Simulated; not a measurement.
CrMo15Te32 (charge −1): geometry relaxation (part 4 of 4)

Continued. System: CrMo15Te32 (defect cell, 48 atoms in the cell, total charge −1). Method: DFT PBE+D3(BJ), scalar-relativistic, plane waves, PAW; cutoff 420 eV, 2×2×2 k-mesh, Gaussian smearing of 0.01 eV, collinear spins. The structure derives from a Materials Project entry. The run did not end well. It belongs to a series of runs on one base structure; here: Cr on a Mo site (a), charge -1, atoms relaxed at the host's cell.

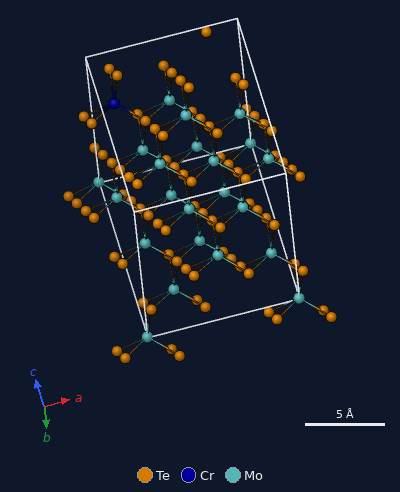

Fig. 1: The geometry at step 3 of the log (ball-and-stick view of the cell of the calculation, seen at an oblique angle; bonded neighbours outside the cell are drawn too).

Trajectory as extended XYZ, continued
```
48
Lattice="6.9905 6.0539 -7.6244 -6.9905 6.0539 7.6244 6.9905 -6.0539 7.6244" Properties=species:S:1:pos:R:3:forces:R:3 step=3 energy=-301099.51443
Te    0.0003    2.0128    5.8037   -0.0120   0.0236   0.0059
Te    6.9679   -4.0207    5.8628   -0.1285   0.0637   0.1224
Te    5.2428   -1.0233    5.8593    0.0000  -0.1420   0.1275
Te   -1.7476    5.0418    5.8104    0.0000   0.0007   0.0139
Te    3.4939    2.0296    5.7942   -0.0105   0.0189   0.0043
Te    3.4980    2.0106   -1.8352    0.0227  -0.0153   0.0010
Te    1.7376    5.0428    5.7899   -0.0170  -0.0145   0.0000
Te    1.7570    5.0499   -1.8277   -0.0084  -0.0071   0.0054
Te    6.9876    2.0106   -1.8352   -0.0227  -0.0153   0.0010
Te    6.9918    2.0296    5.7942    0.0105   0.0189   0.0043
Te    5.2428    5.0371    5.8012    0.0000   0.0133   0.0151
Te    5.2428    5.0332   -1.8105    0.0000   0.0063   0.0020
Te   10.5083    2.0332   -1.7616    0.1285   0.0637   0.1224
Te    1.7382   -1.0040    5.7967    0.0084  -0.0071   0.0054
Te    3.4949    8.0667   -1.8207    0.0120   0.0236   0.0059
Te   -5.2328    5.0428    5.7899    0.0170  -0.0145   0.0000
Te   -0.0226    2.0332    1.7616   -0.1285   0.0637  -0.1224
Te    0.0003    2.0128    9.4450   -0.0120   0.0236  -0.0059
Te    5.2428   -1.0121    1.8139    0.0000   0.0007  -0.0139
Te    5.2428   -1.0233    9.3894    0.0000  -0.1420  -0.1275
Te    3.4980    2.0106    1.8352    0.0227  -0.0153  -0.0010
Te    3.4939    2.0296    9.4546   -0.0105   0.0189  -0.0043
Te    1.7570    5.0499    1.8277   -0.0084  -0.0071  -0.0054
Te    8.7280   -1.0111    1.8344   -0.0170  -0.0145   0.0000
Te    0.0013    8.0835    1.8302    0.0105   0.0189  -0.0043
Te    6.9876    2.0106    1.8352   -0.0227  -0.0153  -0.0010
Te    5.2428    5.0332    1.8105    0.0000   0.0063  -0.0020
Te   12.2333   -1.0168    1.8231    0.0000   0.0133  -0.0151
Te    3.4949    8.0667    1.8207    0.0120   0.0236  -0.0059
Te    1.7577   -1.0111    1.8344    0.0170  -0.0145   0.0000
Te   10.5083    2.0332    1.7616    0.1285   0.0637  -0.1224
Te    1.7382   -1.0040    9.4521    0.0084  -0.0071  -0.0054
Cr    5.2428   -3.0122    7.6244    0.0000   0.0159   0.0000
Mo   -1.7476    3.0205    7.6244    0.0000  -0.0228   0.0000
Mo    3.4892    0.0044    0.0000   -0.0415   0.0222   0.0000
Mo    3.4439    0.0468    7.6244    0.0718  -0.0940   0.0000
Mo    1.8113    3.0476    0.0000   -0.1070  -0.0097   0.0000
Mo    1.7445    3.0364    7.6244    0.0008   0.0199   0.0000
Mo    0.0513    6.1007    0.0000   -0.0718  -0.0940   0.0000
Mo    6.9965    0.0044    0.0000    0.0415   0.0222   0.0000
Mo    5.2428    3.0219    7.6244    0.0000  -0.0221   0.0000
Mo    5.2428    2.9981    0.0000    0.0000  -0.0287   0.0000
Mo    3.4946    6.0516    0.0000   -0.0101   0.0042   0.0000
Mo   10.4659   -0.0637    0.0000    0.0347   0.0697   0.0000
Mo    1.7508    9.0903    0.0000   -0.0008   0.0199   0.0000
Mo    0.0198   -0.0637    0.0000   -0.0347   0.0697   0.0000
Mo    8.6744    3.0476    0.0000    0.1070  -0.0097   0.0000
Mo    0.0006   -0.0023    7.6244    0.0101   0.0042   0.0000
```

Outcome

- outcome: stopped at the time limit
- wall time: 9.9 min (CPU time 39 min)
- peak memory: 7.2 GiB

Diagnosis

The run was cut off by its time limit, so the output is incomplete.

Hardware used: 4 threads of AMD EPYC 9R45 (Zen 5). The machine was shared with other jobs. The program was a development build.
